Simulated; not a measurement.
Cell and atoms:

```
CELL_PARAMETERS angstrom
3.62600 0.00000 0.00000
0.00000 0.00000 -3.62600
0.00000 3.62600 0.00000
ATOMIC_POSITIONS crystal
N 0.80516 0.75000 0.27758
N 0.30516 0.75000 0.77758
B 0.50000 0.50000 0.00000
N 0.30516 0.25000 0.27758
N 0.80516 0.25000 0.77758
B 0.00000 0.50000 0.50000
B 0.00000 0.00000 0.00000
B 0.50000 0.00000 0.50000
```

> Before looking at a picture, describe the arrangement of atoms.

Formula: BN. All rotations and mirrors are lost; the group is P1. It is a distorted form of a face-centred cubic structure, space group F-43m (No. 216) within 0.45 Å: zinc blende (sphalerite type). The cell comprises 4 formula units: 4 B, 4 N.

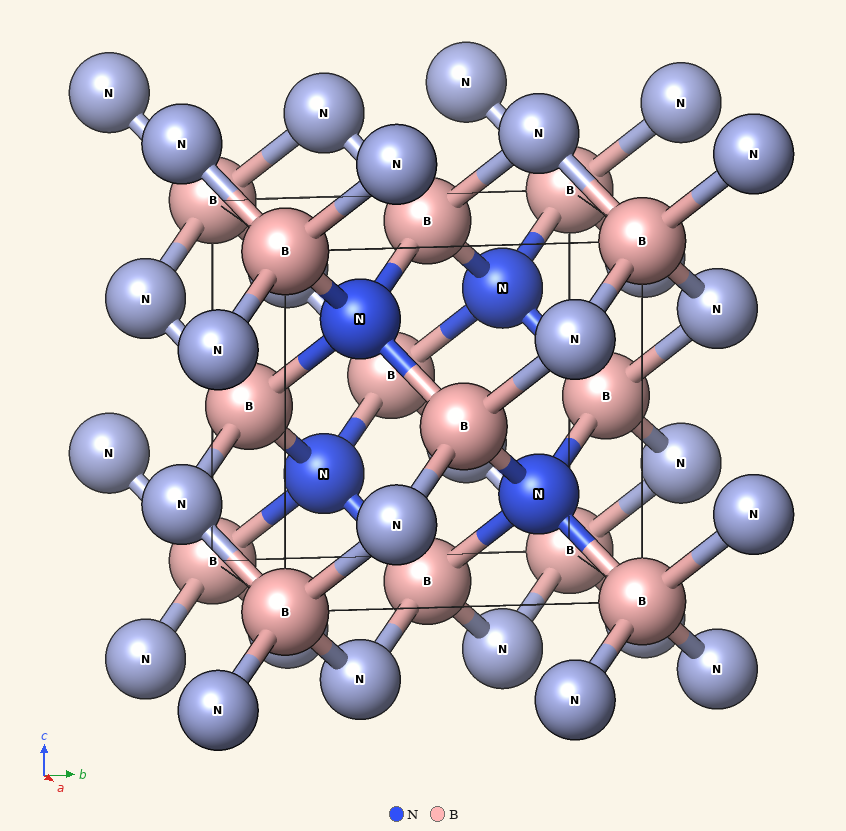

Ball-and-stick representation of a periodic structure, projected slightly off an axis. The drawn cell (a repeat of the simulation cell) is outlined; an atom on or near a face, edge or corner is repeated at each equivalent position. Neighbours across the faces are drawn wherever a bond reaches them, in fainter colours. Colours: boron pink, nitrogen blue.

The model was built from a structure listed in the Materials Project. The cell was then strained or its atoms displaced on purpose. It went into a calculation with the program.

At this level of theory the cell isn't at rest (compressed, at 8 GPa and force components up to 4.4 eV/Å), so its distances can differ from those at equilibrium, the more so the softer the solid.

Timing: the PBEsol single point behind this (2 atoms in its input) took 4.3 s of wall time on one thread of Intel Xeon 6975P-C (Granite Rapids), with a peak memory of 0.46 GiB. The command was `dft run input.yaml --threads 1 --pin off --max-ram 2560MiB --backend cpu --events-out ev --progress --plain --runs-dir out`. The host was shared, so the time is rough. The program was a development build.
